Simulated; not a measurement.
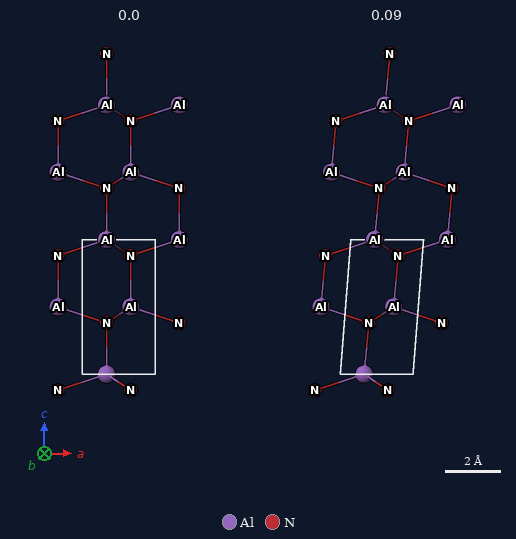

A crystal of AlN (set up in P6_3mc), under shear of c along a (cell held, atoms relaxed), with energies (extrapolated to zero smearing) counted from the relaxed crystal, which is the row at zero. The picture shows the first and the last member. A ball-and-stick model of the cell of the calculation, repeated 1 × 1 × 2 with one cell outlined, seen along the b axis.

Computed with an electronic-structure code: DFT r2SCAN, scalar-relativistic, plane waves, PAW. (plane-wave cutoff 500 eV; k-point mesh 9 × 9 × 6; occupations gaussian; smearing width 0.02 eV; no spin polarisation; atoms relaxed in a fixed cell; force threshold 0.008 eV/Å)

| strain | energy (meV/atom) | a (Å) | c (Å) | band gap (eV) |
| --- | --- | --- | --- | --- |
| 0.0 | 0.00 | 3.107 | 4.979 | 4.88 |
| 0.015 | 0.90 | 3.107 | 4.979 | 4.87 |
| 0.03 | 3.60 | 3.107 | 4.981 | 4.83 |
| 0.045 | 8.07 | 3.107 | 4.984 | 4.79 |
| 0.06 | ? | ? | ? | ? |
| 0.09 | 31.89 | 3.107 | 4.999 | 4.59 |

Question: One row is withheld. What does the calculation give there?

Answer: A parabola through three neighbouring rows (0.03, 0.045, 0.09) gives, with Lagrange weights, (−0.5000)(3.60) + (1.3333)(8.07) + (0.1667)(31.89) = 14.28 meV/atom. The calculation gives 14.31 meV/atom (a = 3.107 Å, c = 4.988 Å). The estimate is 0.03 meV/atom too low. For the gap a parabola through the rows 0.03, 0.045, 0.09 gives 4.74 eV, and the calculation 4.73 eV (semilocal gaps, lower than measured ones as a rule). From the first member to the last: Al–N 1.888 → 1.913 Å, Al–N 1.888 → 1.874 Å.

The whole series:

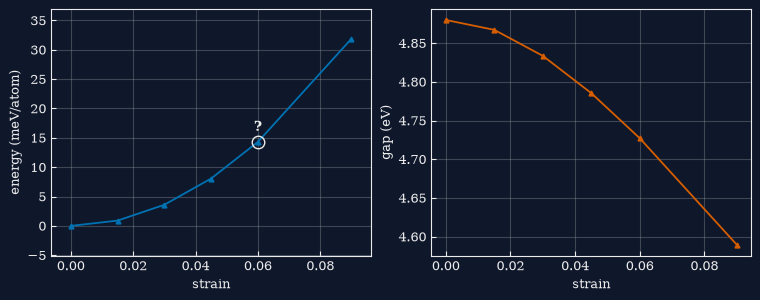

Wall times with 4 atoms in the input, where recorded: r2SCAN single point, 6.9 s; r2SCAN relaxation (5 runs), 68 to 74 s each. They ran on one thread of Arm Neoverse V1. Launch command: `dft run input.yaml --threads 1 --pin off --max-ram 2560MiB --backend cpu --events-out ev --progress --plain --runs-dir out`. The times give a sense of scale, and aren't a controlled comparison. The hosts were shared, and the program was a development build.
